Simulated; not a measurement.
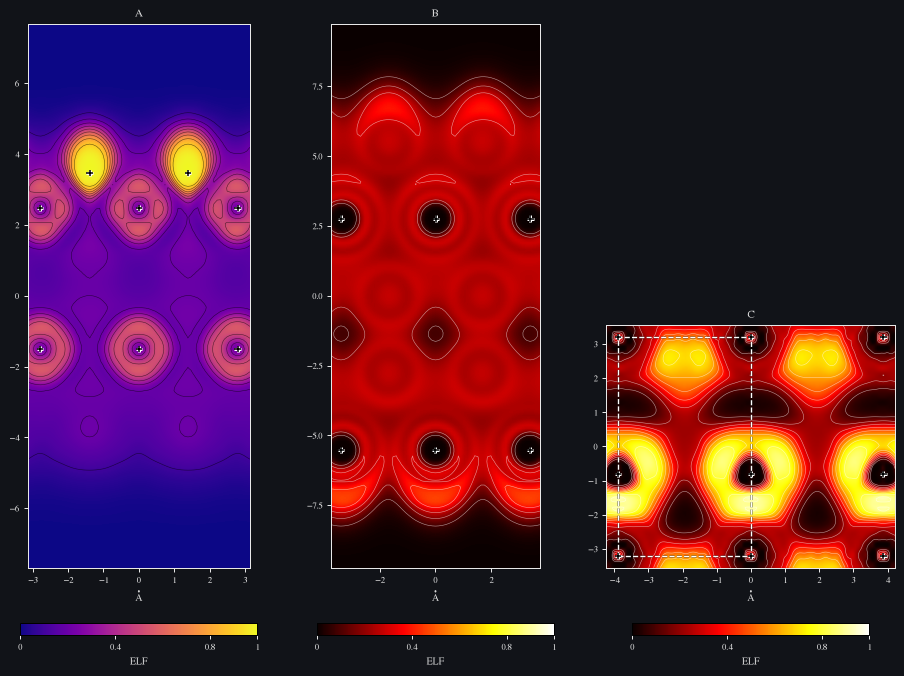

The ELF of 3 systems, each on a plane through atoms (crosses mark nuclei in the plane).

The calculation used DFT PBE, scalar-relativistic, plane waves, PAW.

System 1: GaP, the (100) plane of the conventional cell. Space group P6₃mc; a cell that goes back to a database of computed crystals (as listed there, or changed since), not necessarily the ambient phase.

System 2: In (slab), the (100) plane of the calculation cell, a cut from vacuum to vacuum. Computed without spin polarisation.

System 3: HPd4 (slab), the (100) plane of the calculation cell, a cut from vacuum to vacuum. Computed without spin polarisation.

```xyz
5
Lattice="2.7877 0.0000 0.0000 0.0000 2.7877 0.0000 0.0000 0.0000 24.9136" Properties=species:S:1:pos:R:3 pbc="T T T"
Pd    1.3938    1.3938    8.5000
Pd    0.0000    0.0000   10.4712
Pd    1.3938    1.3938   12.4520
Pd    0.0000    0.0000   14.4643
H     0.0000    1.3938   15.4534
```

> Match each panel to its system.

Panel A is system 3, HPd4: the plane holds Pd and H. Pd–H (1.71 Å): the ELF climbs to about 1 towards the hydrogen. Panel B is system 2, In: the plane holds In. In–In (3.39 Å): the ELF is about 0.30 at the midpoint: no localised pair shows between them. Panel C is system 1, GaP: the plane holds Ga and P. Ga–P (2.39 Å): the ELF peaks at about 0.95 in the valence shell of P, 0.7 Å from its nucleus, and is about 0.75 at the midpoint.

Wall-clock times: PBE single point (5 atoms), 18 s on one thread of AMD EPYC 9R45 (Zen 5); PBE cell relaxation (4 atoms), 31 s on one thread of Arm Neoverse V2; PBE relaxation (5 atoms), 63 s on one thread of AMD EPYC 9R45 (Zen 5). Launch command: `dft run input.yaml --threads 1 --pin off --max-ram 2560MiB --backend cpu --events-out ev --progress --plain --runs-dir out`. Each time covers all that its run computed. The hosts were shared, and the program was a development build.
